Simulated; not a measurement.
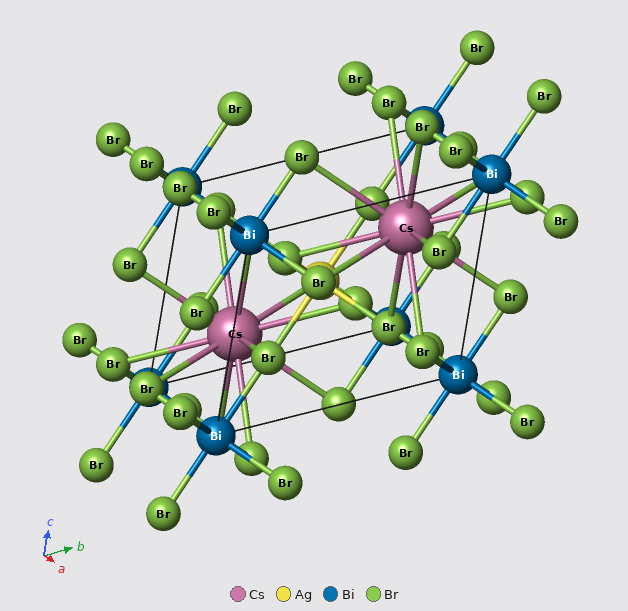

Ball-and-stick drawing of the structure, looking slightly off an axis. The lines enclose the simulation cell; boundary atoms appear with their images. Some neighbours outside the box are added.

This input was run:
```yaml
crystal:
  lattice:
    - [0.0, 5.7420113531, 5.7420113531]
    - [5.7420113531, 0.0, 5.7420113531]
    - [5.7420113531, 5.7420113531, 0.0]
  atoms:
    - { symbol: Cs, position: [0.25, 0.25, 0.25] }
    - { symbol: Cs, position: [0.75, 0.75, 0.75] }
    - { symbol: Ag, position: [0.5, 0.5, 0.5] }
    - { symbol: Bi, position: [0.0, 0.0, 0.0] }
    - { symbol: Br, position: [0.2513063765, 0.7486936235, 0.2513063765] }
    - { symbol: Br, position: [0.2513063765, 0.7486936235, 0.7486936235] }
    - { symbol: Br, position: [0.7486936235, 0.2513063765, 0.7486936235] }
    - { symbol: Br, position: [0.7486936235, 0.2513063765, 0.2513063765] }
    - { symbol: Br, position: [0.2513063765, 0.2513063765, 0.7486936235] }
    - { symbol: Br, position: [0.7486936235, 0.7486936235, 0.2513063765] }
basis:
  ecutwfc: 500
kpoints:
  mp_grid: { grid: [4, 4, 4] }
  band_path:
    path:
      - [[0.0, 0.0, 0.0], [0.5, 0.0, 0.5], [0.625, 0.25, 0.625]]
      - [[0.375, 0.375, 0.75], [0.0, 0.0, 0.0], [0.5, 0.5, 0.5], [0.5, 0.25, 0.75], [0.5, 0.0, 0.5]]
    npoints: 14
hamiltonian:
  xc: r2scan
scf:
  occupations: { method: gaussian, width: 0.02 }
  n_extra_bands: 25
output:
  forces: true
  stress: true
  eigenvalues: true
  populations: true
  dos: { projected: true, de: 0.02, nscf_kmesh: { grid: [6, 6, 6] } }
  bader: true
  write_density: true
  write_potential: true
  elf: true
  volumetric_format: npy
```
Run as:
```sh
dft run input.yaml --threads 2 --pin off --max-ram 5120MiB --backend cpu --events-out ev --progress --plain --runs-dir out
```

Theory: DFT r2SCAN, scalar-relativistic, plane waves, PAW. Numerical settings: an energy cutoff of 500 eV, Brillouin-zone sampling on a 4×4×4 mesh, Gaussian smearing of 0.02 eV, no spin polarisation.

How are the electrons shared out in a Bader analysis?

Cs +0.89 e; Ag +0.57 e; Bi +1.49 e; Br -0.64 e.

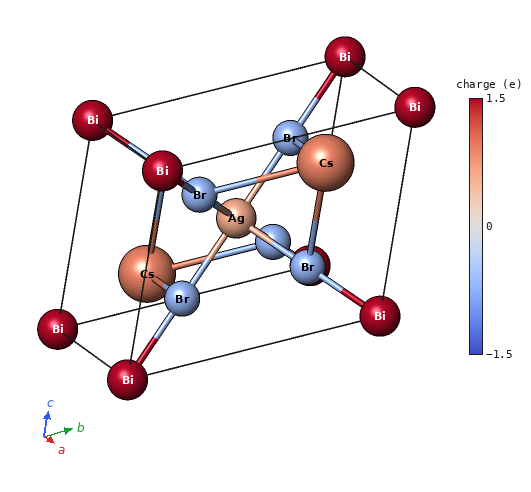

The atoms coloured by those charges.

The structure was taken from a measured structure from the Crystallography Open Database. Earlier steps of the study may have refined or changed the cell and positions. A calculation with the program used it as input.

Cost: the r2SCAN single point behind this (10 atoms in its input) took 1.8 min of wall time on 2 threads of Arm Neoverse V2, with a peak memory of 2.3 GiB. The host was shared, and the program was a development build.
